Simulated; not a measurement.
Given this structure:

```yaml
crystal:
  lattice:
    - [3.91806, 0.00000, 0.00000]
    - [0.00000, 3.91806, 0.00000]
    - [0.00000, 0.00000, 3.91806]
  atoms:
    - { symbol: Pt, position: [0.00000, 0.00000, 0.00000] }
    - { symbol: Pt, position: [0.00000, 0.50000, 0.50000] }
    - { symbol: Pt, position: [0.50000, 0.00000, 0.50000] }
    - { symbol: Pt, position: [0.50000, 0.50000, 0.00000] }
```

Summarise the structure in words.

The element is platinum. The lattice is face-centred cubic and the space group Fm-3m (No. 225). Type of structure: face-centred cubic (Cu type). The cell holds four atoms. The coordination shell of Pt holds twelve Pt in a cuboctahedral arrangement at 2.77 Å. The bonds build a three-dimensional framework.

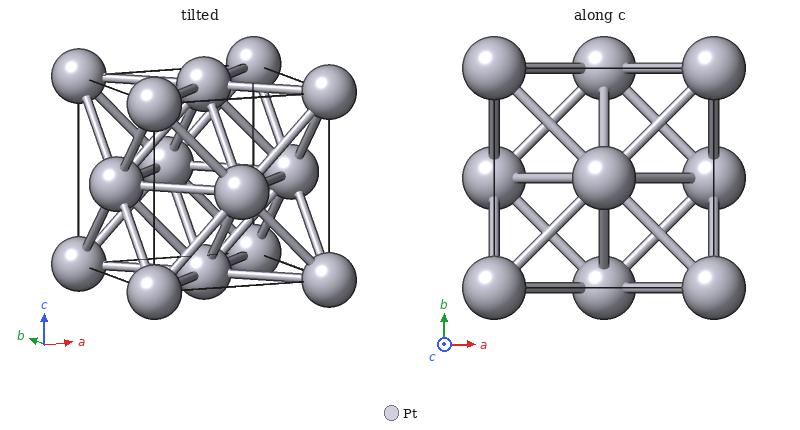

The crystal in a ball-and-stick representation, seen slightly off an axis and along the c axis. Lines trace the edges of the conventional unit cell. Colours: platinum light grey.

Its origin is a structure based on an entry of the Crystallography Open Database. Earlier steps of the study, as a rule a relaxation of our own, may have changed the cell and positions, so they can lie some per cent off the listed ones. It was run through an electronic-structure code as a DFT input.

Time and hardware: a run of the PBEsol single point behind this took 4.8 s of wall time on 2 threads of Arm Neoverse V1, with a peak memory of 0.4 GiB. Launch command: `dft run input.yaml --threads 2 --pin off --max-ram 5120MiB --backend cpu --events-out ev --progress --plain --runs-dir out`. The host was shared with other jobs. The program was a development build.
